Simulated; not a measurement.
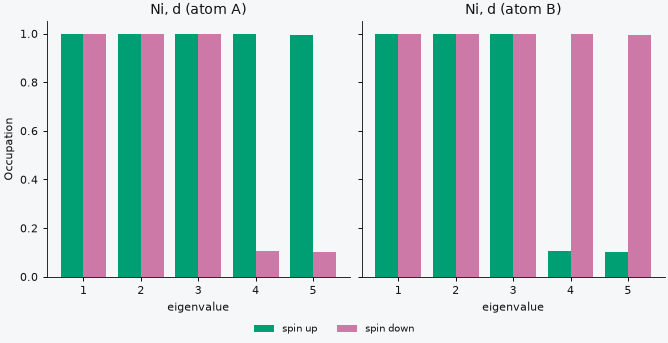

Eigenvalues of the local occupation matrix of the d shell, one panel for each unlike atom (Löwdin-orthogonalised atomic projectors).

The material is NiF2, space group P4_2/mnm, 6 atoms in the cell.

DFT with r2SCAN, PAW plane waves, Ueff = 1.81 eV on Ni d, spin-polarised, 5×5×8 k mesh, Fermi-Dirac smearing of 0.1 eV.

### What configuration do these occupations show?

Counting eigenvalues over 0.6 as filled, Ni (atom A) has 8 filled d states (d⁸), 5 up and 3 down; the eigenvalues sum to 8.2; Ni (atom B) has 8 filled d states (d⁸), 3 up and 5 down; the eigenvalues sum to 8.2. The small eigenvalues come from mixing with neighbours' orbitals.

The run behind this (6 atoms in its input) took 84 s on one thread (processor not recorded). The program was a development build.
